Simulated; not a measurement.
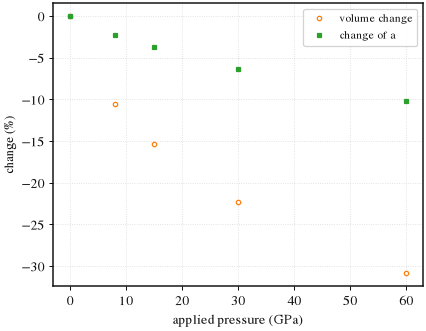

Plotted: volume change and change of a against applied pressure for MoS₂, space group P-6m2 (No. 187).

Starting cell:
```
CELL_PARAMETERS angstrom
3.14950 0.00000 0.00000
-1.57480 2.72760 0.00000
0.00000 0.00000 6.64750
ATOMIC_POSITIONS crystal
Mo 0.00000 0.00000 0.00000
S 0.33333 0.66667 0.23570
S 0.33333 0.66667 0.76430
```

Computed with an electronic-structure code: volume, enthalpy and cell of a crystal along a series of hydrostatic pressures at zero temperature, keeping its symmetry; changes are against the given cell; the k mesh follows the cell and the gap; plane waves with PAW datasets, Γ-centred k mesh. Level: PBE with D3(BJ), no spin polarisation.

wave cutoff 420 eV; occupations Gaussian; k mesh at zero pressure 12×12×4; smearing width at zero pressure 0.02 eV.

The change of b equals the change of a.

The point at applied pressure 3 GPa is left out of the plot. What does the calculation give there?

```
applied pressure (GPa)  volume change (%)  change of a (%)
                     3              -5.41            -0.94
```

Note: a crossing between the sampled k points may be missed; narrow smearing for a metal.

Cost: 6 timed runs behind this (inputs of 3 atoms) needed 2.6 to 36 s of wall time each (median 33 s), on 1 to 4 threads of AMD EPYC 9R45 (Zen 5) or Arm Neoverse V2. Of these: PBE+D3(BJ) cell relaxation, 2.6 s on 4 threads. The hosts were shared with other jobs. The program was a development build.
